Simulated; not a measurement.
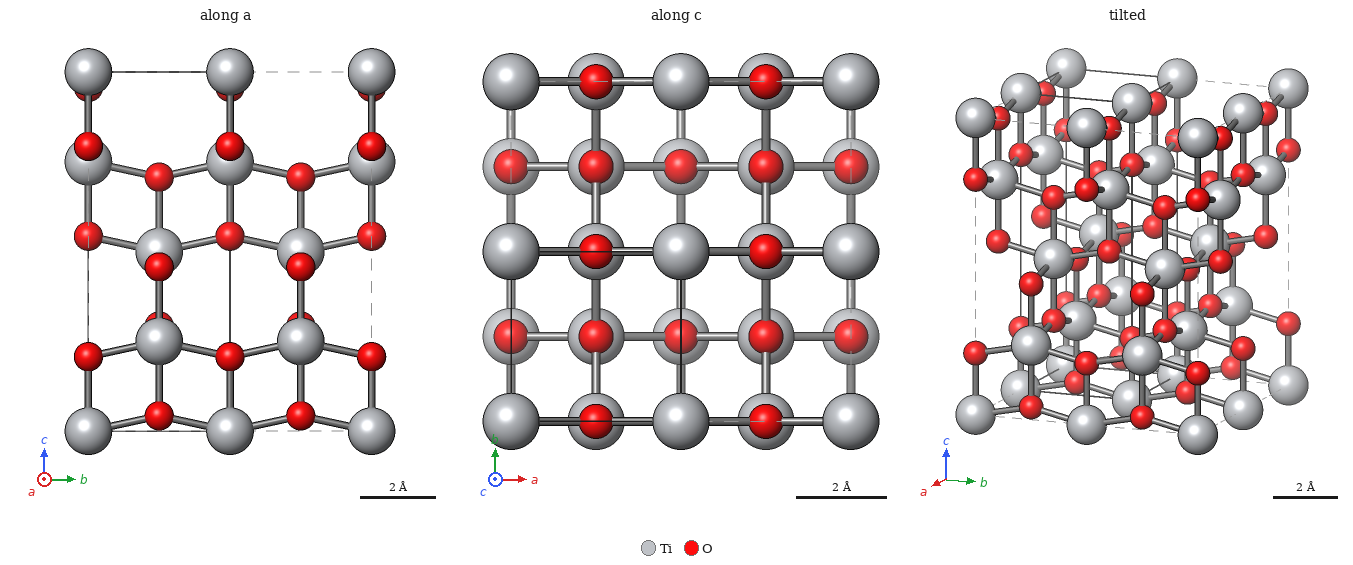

The image is a ball-and-stick drawing of a crystal, viewed along the a axis, along the c axis and slightly off an axis. The solid frame is a single conventional unit cell within a 2×2×1 block. Cell: a = 3.778 Å, b = 3.778 Å, c = 9.584 Å, α = 90.00°, β = 90.00°, γ = 90.00°.

What can be read from this drawing?

Formula: TiO2. Symmetry: I4_1/amd (No. 141), body-centred tetragonal lattice. The arrangement is known as anatase. It has 12 atoms to the cell (4 Ti, 8 O). Ti is surrounded by six O at about 1.9 to 2.0 Å. O is linked to three Ti at about 1.9 to 2.0 Å. Not all metal-metal contacts are counted. The bonds build a three-dimensional framework.

Its origin is a structure listed in the Materials Project. Earlier steps of the study, as a rule a relaxation of our own, may have changed the cell and positions, so they can lie some per cent off the listed ones. It was run through an electronic-structure code as a DFT input.

Time and hardware: a run of the calculation behind this (12 atoms in its input, 2 SCF iterations) took 1.7 min of wall time on one thread of Arm Neoverse V2, with a peak memory of 0.75 GiB. The host was shared, so the time is rough. The program was a development build.
